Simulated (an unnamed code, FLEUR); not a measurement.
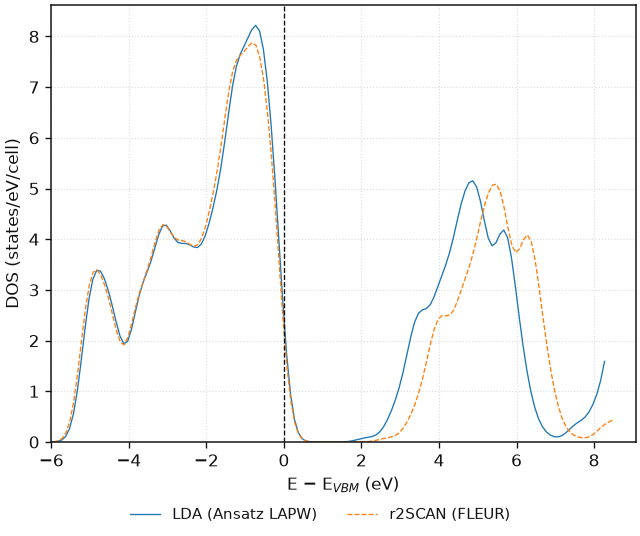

Total densities of states of BiOBr, space group P4/nmm, 6 atoms in the cell (a = 3.916 Å, c = 8.077 Å (tetragonal axes)), by two methods on the same cell. The DOS curves are built from the levels of the k mesh with Gaussians 0.55 eV wide, which also blur the band edges; ripples of that width can come from the mesh. Each is counted from its own valence-band top.

Question: How do the methods compare?

Answer: LDA (unnamed-code LAPW) gives a gap of 2.04 eV and r2SCAN (FLEUR) gives a gap of 2.56 eV.

Settings. LDA (unnamed-code LAPW): all-electron LAPW, no spin polarisation, no spin-orbit coupling, 7×7×4 k mesh, Fermi-Dirac smearing of 0.05 eV (unnamed code). r2SCAN (FLEUR): all-electron, no spin polarisation, no spin-orbit coupling, 7×7×4 k mesh, Fermi-Dirac smearing of 0.05 eV (FLEUR MaX-R8.1 (later development tree)).

Gaps are the smallest over all k points computed. The two runs differ in program as well. Spin-orbit coupling is left out, which matters for Bi and Br. r2SCAN (FLEUR): the meta-GGA is that of a development version, with a GGA for the radial functions and cores and without core tails.

Wall time with 6 atoms in the input: LDA band structure in the unnamed code, 39 s on 4 threads of Intel Xeon Platinum 8375C (Ice Lake). The hosts were shared with other jobs. The unnamed code was a development build.
